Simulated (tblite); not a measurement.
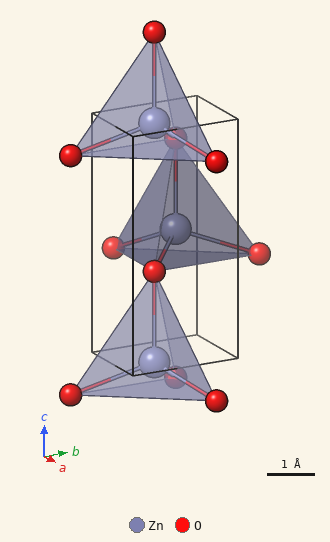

Fig. 1: The input geometry (polyhedral view of the cell of the calculation, seen slightly off an axis; polyhedra are completed across the faces of the cell).

# Run report: ZnO, single-point calculation

- system: ZnO (P6₃mc, 4 atoms in the cell)
- method: with the settings of its input (tblite 0.8.0)

The structure derives from an entry of the Crystallography Open Database. The run did not end well. The geometry comes from this level: r2SCAN.

The input:
```python
import json
from ase import Atoms
from ase.build import make_supercell
from ase.units import Bohr, GPa, Hartree
from tblite.interface import Calculator

atoms = Atoms(['Zn', 'Zn', 'O', 'O'],
              cell=[[3.23535221, 0.0, 0.0], [-1.61767611, 2.8018972, 0.0], [0.0, 0.0, 5.21091312]],
              scaled_positions=[[0.333333333, 0.666666667, 0.499655108], [0.666666667, 0.333333333, -0.000344892], [0.666666667, 0.333333333, 0.379354892], [0.333333333, 0.666666667, 0.879354892]],
              pbc=True)
cluster = make_supercell(atoms, [[1, 0, 0], [0, 1, 0], [0, 0, 1]])
calc = Calculator('GFN1-xTB', cluster.numbers, cluster.positions / Bohr, lattice=cluster.cell[:] / Bohr, periodic=cluster.pbc)
calc.set('temperature', 0.02 / Hartree)
calc.set('max-iter', 150)
res = calc.singlepoint()
levels = res.get('orbital-energies') * Hartree
nv = round(res.get('orbital-occupations').sum() / 2)
cells = len(cluster) // len(atoms)
out = {'energy_per_cell': res.get('energy') * Hartree / cells, 'homo': levels[nv - 1], 'lumo': levels[nv],
       'stress': (-res.get('virial') * Hartree / cluster.get_volume() / GPa).tolist(), 'charges': res.get('charges')[:len(atoms)].tolist(), 'electrons': 2 * nv / cells}
json.dump(out, open('results.json', 'w'))
for key, value in out.items():
    print(key, value)
```

Command:
```bash
python run.py
```

The program's output:
```
------------------------------------------------------------
  cycle        total energy    energy error   density error
------------------------------------------------------------
      1     -8.422312502751  -8.4067912E+00   1.3392221E+00
      2     -9.886309836994  -1.4639973E+00   5.8060549E-01
      3     -10.19521061303  -3.0890078E-01   5.9493344E-01
      4     -10.31872035763  -1.2350974E-01   4.3408161E-01
      5     -10.45463482137  -1.3591446E-01   3.0018767E-01
      6     -10.45656422510  -1.9294037E-03   2.9666960E-01
      7     -10.48733162042  -3.0767395E-02   2.1966791E-01
      8     -10.10608187464   3.8124975E-01   5.8737602E-01
      9     -10.41846586605  -3.1238399E-01   3.6243024E-01
     10     -10.49678194416  -7.8316078E-02   1.9158679E-01
     11     -10.13970164844   3.5708030E-01   5.6394939E-01
     12     -10.42429510741  -2.8459346E-01   3.5970077E-01
     13     -10.49611459054  -7.1819483E-02   1.9400634E-01
     14     -10.15330498219   3.4280961E-01   5.5482017E-01
     15     -10.42654033108  -2.7323535E-01   3.5778485E-01
     16     -10.49639208818  -6.9851757E-02   1.9323050E-01
     17     -10.15849810757   3.3789398E-01   5.5117629E-01
     18     -10.42737616817  -2.6887806E-01   3.5678917E-01
     19     -10.49671112162  -6.9334953E-02   1.9233891E-01
     20     -10.16123853647   3.3547259E-01   5.4916560E-01
     21     -10.42781133624  -2.6657280E-01   3.5616281E-01
     22     -10.49695126594  -6.9139930E-02   1.9168672E-01
     23     -10.16298338705   3.3396788E-01   5.4785214E-01
     24     -10.42809871535  -2.6511533E-01   3.5569604E-01
     25     -10.49712837667  -6.9029661E-02   1.9121705E-01
     26     -10.16421132491   3.3291705E-01   5.4691345E-01
     27     -10.42830981160  -2.6409849E-01   3.5532562E-01
     28     -10.49726182860  -6.8952017E-02   1.9087095E-01
     29     -10.16513090756   3.3213092E-01   5.4620313E-01
     30     -10.42847375966  -2.6334285E-01   3.5502247E-01
     31     -10.49736516722  -6.8891408E-02   1.9060858E-01
     32     -10.16584864182   3.3151653E-01   5.4564438E-01
     33     -10.42860539655  -2.6275675E-01   3.5476947E-01
     34     -10.49744728323  -6.8841887E-02   1.9040424E-01
     35     -10.16642548132   3.3102180E-01   5.4519244E-01
     36     -10.42871345788  -2.6228798E-01   3.5455526E-01
     37     -10.49751403122  -6.8800573E-02   1.9024126E-01
     38     -10.16689937326   3.3061466E-01   5.4481910E-01
     39     -10.42880360792  -2.6190423E-01   3.5437179E-01
     40     -10.49756935030  -6.8765742E-02   1.9010855E-01
     41     -10.16729545131   3.3027390E-01   5.4450550E-01
     42     -10.42887976207  -2.6158431E-01   3.5421313E-01
     43     -10.49761596110  -6.8736199E-02   1.8999855E-01
     44     -10.16763115134   3.2998481E-01   5.4423846E-01
     45     -10.42894474812  -2.6131360E-01   3.5407479E-01
     46     -10.49765579245  -6.8711044E-02   1.8990598E-01
     47     -10.16791900756   3.2973678E-01   5.4400847E-01
     48     -10.42900067386  -2.6108167E-01   3.5395330E-01
     49     -10.49769024553  -6.8689572E-02   1.8982705E-01
     50     -10.16816828869   3.2952196E-01   5.4380847E-01
     51     -10.42904914865  -2.6088086E-01   3.5384592E-01
     52     -10.49772036095  -6.8671212E-02   1.8975896E-01
     53     -10.16838600880   3.2933435E-01   5.4363307E-01
     54     -10.42909142501  -2.6070542E-01   3.5375048E-01
     55     -10.49774692696  -6.8655502E-02   1.8969963E-01
     56     -10.16857757942   3.2916935E-01   5.4347812E-01
     57     -10.42912849337  -2.6055091E-01   3.5366522E-01
     58     -10.49777055129  -6.8642058E-02   1.8964748E-01
     59     -10.16874724520   3.2902331E-01   5.4334036E-01
     60     -10.42916114756  -2.6041390E-01   3.5358871E-01
     61     -10.49779170986  -6.8630562E-02   1.8960127E-01
     62     -10.16889838372   3.2889333E-01   5.4321718E-01
     63     -10.42919003131  -2.6029165E-01   3.5351977E-01
     64     -10.49781078068  -6.8620749E-02   1.8956003E-01
     65     -10.16903371664   3.2877706E-01   5.4310646E-01
     66     -10.42921567216  -2.6018196E-01   3.5345742E-01
     67     -10.49782806777  -6.8612396E-02   1.8952300E-01
     68     -10.16915546182   3.2867261E-01   5.4300648E-01
     69     -10.42923850632  -2.6008304E-01   3.5340084E-01
     70     -10.49784381845  -6.8605312E-02   1.8948956E-01
     71     -10.16926544479   3.2857837E-01   5.4291583E-01
     72     -10.42925889762  -2.5999345E-01   3.5334934E-01
     73     -10.49785823596  -6.8599338E-02   1.8945920E-01
     74     -10.16936518176   3.2849305E-01   5.4283332E-01
     75     -10.42927715174  -2.5991197E-01   3.5330233E-01
     76     -10.49787148893  -6.8594337E-02   1.8943150E-01
     77     -10.16945594241   3.2841555E-01   5.4275796E-01
     78     -10.42929352729  -2.5983758E-01   3.5325931E-01
     79     -10.49788371839  -6.8590191E-02   1.8940612E-01
     80     -10.16953879794   3.2834492E-01   5.4268891E-01
     81     -10.42930824447  -2.5976945E-01   3.5321984E-01
     82     -10.49789504328  -6.8586799E-02   1.8938278E-01
     83     -10.16961465829   3.2828038E-01   5.4262545E-01
     84     -10.42932149184  -2.5970683E-01   3.5318356E-01
     85     -10.49790556458  -6.8584073E-02   1.8936123E-01
     86     -10.16968430126   3.2822126E-01   5.4256699E-01
     87     -10.42933343173  -2.5964913E-01   3.5315013E-01
     88     -10.49791536863  -6.8581937E-02   1.8934127E-01
     89     -10.16974839557   3.2816697E-01   5.4251298E-01
     90     -10.42934420458  -2.5959581E-01   3.5311928E-01
     91     -10.49792452965  -6.8580325E-02   1.8932272E-01
     92     -10.16980751927   3.2811701E-01   5.4246297E-01
     93     -10.42935393249  -2.5954641E-01   3.5309075E-01
     94     -10.49793311183  -6.8579179E-02   1.8930542E-01
     95     -10.16986217450   3.2807094E-01   5.4241657E-01
     96     -10.42936272200  -2.5950055E-01   3.5306434E-01
     97     -10.49794117101  -6.8578449E-02   1.8928927E-01
     98     -10.16991279947   3.2802837E-01   5.4237344E-01
     99     -10.42937066651  -2.5945787E-01   3.5303984E-01
    100     -10.49794875592  -6.8578089E-02   1.8927412E-01
    101     -10.16995977828   3.2798898E-01   5.4233325E-01
    102     -10.42937784818  -2.5941807E-01   3.5301709E-01
    103     -10.49795590938  -6.8578061E-02   1.8925990E-01
    104     -10.17000344892   3.2795246E-01   5.4229575E-01
    105     -10.42938433954  -2.5938089E-01   3.5299594E-01
    106     -10.49796266909  -6.8578330E-02   1.8924652E-01
    107     -10.17004411002   3.2791856E-01   5.4226071E-01
    108     -10.42939020483  -2.5934609E-01   3.5297625E-01
    109     -10.49796906843  -6.8578864E-02   1.8923390E-01
    110     -10.17008202625   3.2788704E-01   5.4222789E-01
    111     -10.42939550111  -2.5931347E-01   3.5295789E-01
    112     -10.49797513705  -6.8579636E-02   1.8922196E-01
    113     -10.17011743306   3.2785770E-01   5.4219714E-01
    114     -10.42940027925  -2.5928285E-01   3.5294077E-01
    115     -10.49798090137  -6.8580622E-02   1.8921067E-01
    116     -10.17015054053   3.2783036E-01   5.4216826E-01
    117     -10.42940458468  -2.5925404E-01   3.5292478E-01
    118     -10.49798638502  -6.8581800E-02   1.8919995E-01
    119     -10.17018153667   3.2780485E-01   5.4214111E-01
    120     -10.42940845812  -2.5922692E-01   3.5290984E-01
    121     -10.49799160921  -6.8583151E-02   1.8918977E-01
    122     -10.17021059023   3.2778102E-01   5.4211556E-01
    123     -10.42941193612  -2.5920135E-01   3.5289586E-01
    124     -10.49799659302  -6.8584657E-02   1.8918008E-01
    125     -10.17023785304   3.2775874E-01   5.4209149E-01
    126     -10.42941505158  -2.5917720E-01   3.5288278E-01
    127     -10.49800135368  -6.8586302E-02   1.8917085E-01
    128     -10.17026346208   3.2773789E-01   5.4206878E-01
    129     -10.42941783420  -2.5915437E-01   3.5287053E-01
    130     -10.49800590676  -6.8588073E-02   1.8916204E-01
    131     -10.17028754123   3.2771837E-01   5.4204734E-01
    132     -10.42942031083  -2.5913277E-01   3.5285904E-01
    133     -10.49801026640  -6.8589956E-02   1.8915362E-01
    134     -10.17031020274   3.2770006E-01   5.4202707E-01
    135     -10.42942250578  -2.5911230E-01   3.5284827E-01
    136     -10.49801444546  -6.8591940E-02   1.8914556E-01
    137     -10.17033154863   3.2768290E-01   5.4200789E-01
    138     -10.42942444112  -2.5909289E-01   3.5283817E-01
    139     -10.49801845566  -6.8594015E-02   1.8913784E-01
    140     -10.17035167171   3.2766678E-01   5.4198973E-01
    141     -10.42942613692  -2.5907447E-01   3.5282869E-01
    142     -10.49802230769  -6.8596171E-02   1.8913044E-01
    143     -10.17037065667   3.2765165E-01   5.4197252E-01
    144     -10.42942761147  -2.5905695E-01   3.5281979E-01
    145     -10.49802601136  -6.8598400E-02   1.8912333E-01
    146     -10.17038858088   3.2763743E-01   5.4195620E-01
    147     -10.42942888146  -2.5904030E-01   3.5281143E-01
    148     -10.49802957566  -6.8600694E-02   1.8911650E-01
    149     -10.17040551514   3.2762406E-01   5.4194070E-01
    150     -10.42942996211  -2.5902445E-01   3.5280358E-01
------------------------------------------------------------

 total:                                   0.171 sec
tblite.exceptions.TBLiteRuntimeError: SCF not converged in 150 cycles
```

Outcome:

- outcome: not converged
- space group (tolerance 0.01 Å): P6₃mc (186)
- hardware: 1 thread of Arm Neoverse V1, 24 GiB of memory available, shared host
- wall time: 0.87 s
- peak memory: 0.094 GiB

Diagnosis:

Some settings of this run were drawn to be unusual or wrong. The run did not converge. Its last values aren't those of a finished run.
